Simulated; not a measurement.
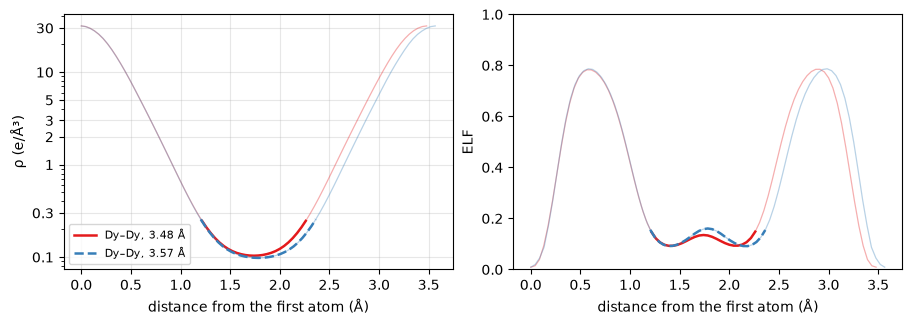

The picture shows: Dy. Valence charge density (pseudo) and ELF along straight lines between neighbouring atoms. Thin, pale parts lie inside the atomic spheres.

Space group P6₃/mmc; computed pressure about 3 GPa in this cell; the SCF solution may not be the lowest one; no Hubbard U on the f states and no spin–orbit coupling; the program warned that a lower state may break the symmetry and an open shell was started evenly filled; spin-polarised.

These are results of Kohn-Sham DFT of a periodic cell, PBE, built-in PAW, not measurements.

Core electrons are frozen (PAW), and the valence fields are smoothed inside the atomic spheres.

```
Dy
1.0
     3.56620    0.00000    0.00000
    -1.78310    3.08842    0.00000
     0.00000    0.00000    5.60960
Dy
2
Direct
  0.66667 0.33333 0.75000
  0.33333 0.66667 0.25000
```

### What can be read from the curves?

Dy–Dy (3.48 Å): ρ at the midpoint is about 0.1 e/Å³; the ELF is about 0.15 at the midpoint (no shared electron pair shows on this line).
Dy–Dy (3.57 Å): ρ at the midpoint is about 0.1 e/Å³; the ELF is about 0.15 at the midpoint: no shared electron pair shows on this line.

The PBE single point behind this (2 atoms in its input) took 1.8 min of wall time on 2 threads of Intel Xeon Platinum 8259CL (Skylake/Cascade Lake), with a peak memory of 0.66 GiB. Command: `dft run input.yaml --threads 2 --pin off --max-ram 5632MiB --backend cpu --events-out ev --progress --plain --runs-dir out`. The host was shared, and the program was a development build.
